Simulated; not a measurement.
System: IrPt (space group R-3m).

Computed with an electronic-structure code: all-electron LAPW DFT, no spin polarisation; energies at scaled volumes of the given cell, shape and fractions fixed, counted from the fit's minimum, third-order Birch-Murnaghan fit. All runs: no spin polarisation.

k mesh 11×11×11; occupations Fermi–Dirac; smearing width 0.05 eV; potentials all electron LAPW, scalar relativistic.

What does the calculation give for the pressure against volume, with one curve for each functional? The cases: r2SCAN; LDA.

The fitted equilibrium volumes, smallest first, are LDA 14.295, r2SCAN 14.737 Å³/atom. The fitted bulk moduli, smallest first, are r2SCAN 322.6, LDA 354.3 GPa. For r2SCAN, the pressure falls from 13.09 GPa at volume 14.20 Å³/atom to −21.57 GPa at 16.02 Å³/atom, and changes sign near 14.74 Å³/atom. For LDA, the pressure falls from 2.31 GPa at volume 14.20 Å³/atom to −29.92 GPa at 16.02 Å³/atom, and changes sign near 14.30 Å³/atom.

r2SCAN:
```tsv
volume (Å³/atom)	pressure (GPa)
14.20	13.09
14.51	5.32
14.81	-1.53
15.11	-7.55
15.41	-12.85
15.72	-17.50
16.02	-21.57
```

LDA:
```tsv
volume (Å³/atom)	pressure (GPa)
14.20	2.31
14.51	-4.99
14.81	-11.39
15.11	-17.00
15.41	-21.90
15.72	-26.19
16.02	-29.92
```

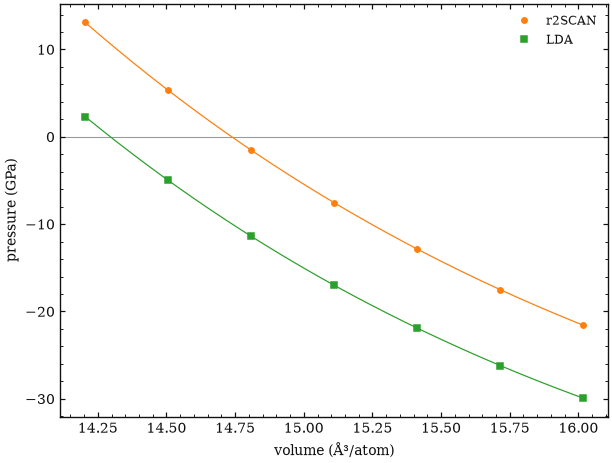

Limits of the calculation: spin-orbit coupling left out, heavy elements; the atomic fractions, and in a volume scan the shape, are frozen while scaling, which makes layered, chain and framework solids too stiff.

Wall time of the runs with 2 atoms in the input: LDA equation of state, 4.1 min; r2SCAN equation of state, 5 min. They ran on one thread of AMD EPYC 9R45 (Zen 5). Each time covers all that its run computed. The hosts were shared, and the program was a development build.
